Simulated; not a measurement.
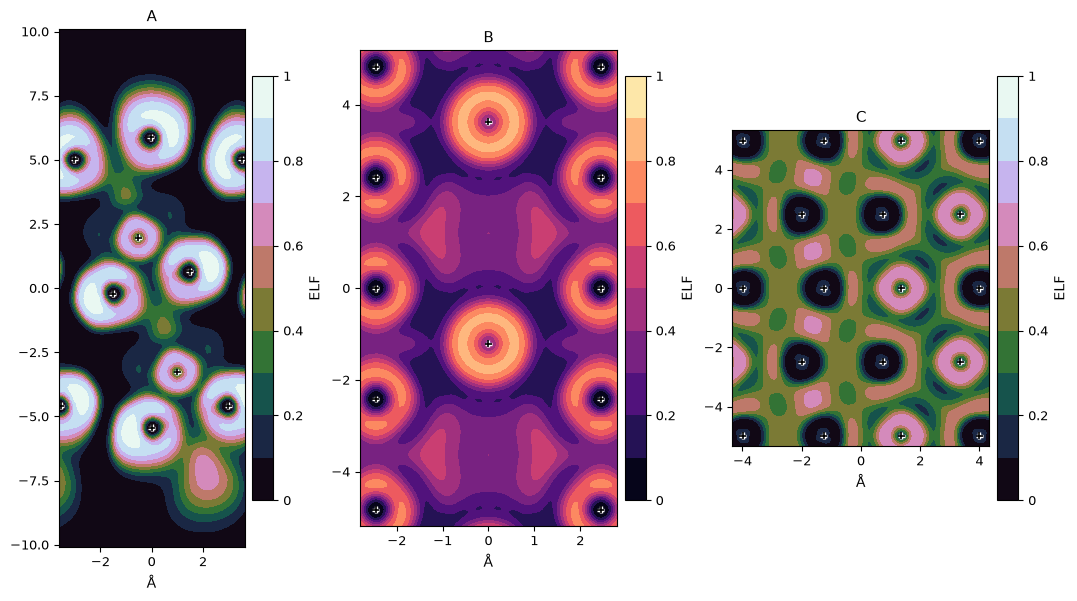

The electron localisation function of 3 systems, each on a plane through atoms (crosses mark nuclei in the plane).

Theory: DFT PBEsol, scalar-relativistic, plane waves, PAW.

System 1: MoS$_{2}$ (slab), the (100) plane of the calculation cell, a cut from vacuum to vacuum. Not relaxed (largest force 1.6 eV/Å); spin-polarised.

System 2: W$_{3}$O, the (010) plane of the conventional cell. Space group P4₂/mmc; a structure from a database of computed crystals, not necessarily the ambient phase; changed on purpose from its base cell (strain +0.015 along x and y, +0.000 along z, atoms carried along); computed pressure about −7 GPa in this cell.

System 3: Al$_{2}$Ru, the (101) plane of the conventional cell. Space group Fddd; a cell that goes back to a database of computed crystals (as listed there, or changed since), not necessarily the ambient phase; computed without spin polarisation.

Which map belongs to which system?

Panel A is system 1, MoS$_{2}$: the plane holds S and Mo. Mo–S (2.39 Å): the ELF peaks at about 0.85 in the valence shell of S, 0.8 Å from its nucleus, and is about 0.45 at the midpoint. Panel B is system 2, W$_{3}$O: the plane holds W and O. W–W (2.42 Å): the ELF is about 0.40 at the midpoint. Panel C is system 3, Al$_{2}$Ru: the plane holds Al and Ru. Al–Ru (2.57 Å): the ELF is about 0.40 at the midpoint.

Time and hardware: 3 timed runs behind this (PBEsol single point; inputs of 6 to 15 atoms) took 15 s to 3.3 min of wall time each, on 1 to 2 threads of Intel Xeon 6975P-C (Granite Rapids) or Intel Xeon at 2.7 GHz. Launch command of the longest: `dft run input.yaml --threads 2 --pin off --max-ram 5120MiB --backend cpu --events-out ev --progress --plain --runs-dir out`. The hosts were shared, and the program was a development build.
